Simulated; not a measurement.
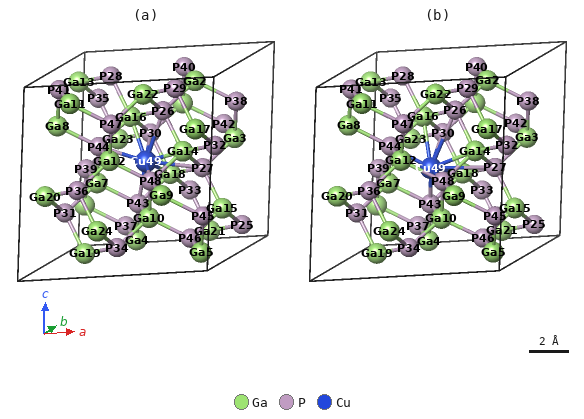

The structure of a defect cell of composition Ga24CuP24 before (left) and after (right) a relaxation, at one scale.

The picture is a ball-and-stick view of the cell of the calculation (origin shifted), seen slightly off an axis.

Case: Cu interstitial, charge +0, atoms relaxed at the host's cell.

Computed with DFT PBE, scalar-relativistic, plane waves, PAW. Settings: plane-wave cutoff 420 eV; k-point mesh 2 × 2 × 2; occupations gaussian; smearing width 0.01 eV; mesh shifted by (0.5, 0.5, 0.5); collinear spin; atoms relaxed in a fixed cell; force threshold 0.025 eV/Å; at most 45 steps.

Q: Describe what moved and what it gained.

A: The run was cut off at its time limit before it had confirmed the relaxation, so the last structure need not be the relaxed one. The atom that moves furthest is the Cu atom (0.53 Å along [−1 −1 −1]). By element the largest moves are Cu 0.53 Å, Ga 0.06 Å, P 0.03 Å. The lattice vectors keep their values. Among the contacts that change: Cu–P 2.969 → 3.371 Å, Cu–Ga 2.515 → 2.805 Å, Cu–P 2.566 → 2.378 Å, Ga–P 2.381 → 2.420 Å. Bond angles that change, for instance: Ga–Cu–Ga 101.0° → 87.0°, P–Cu–P 98.3° → 111.3°, P–Ga–Cu 172.8° → 161.6°. Over 4 geometry steps the energy falls by 0.187 eV per cell of the calculation. The largest force component goes from 0.55 to 0.059 eV/Å.
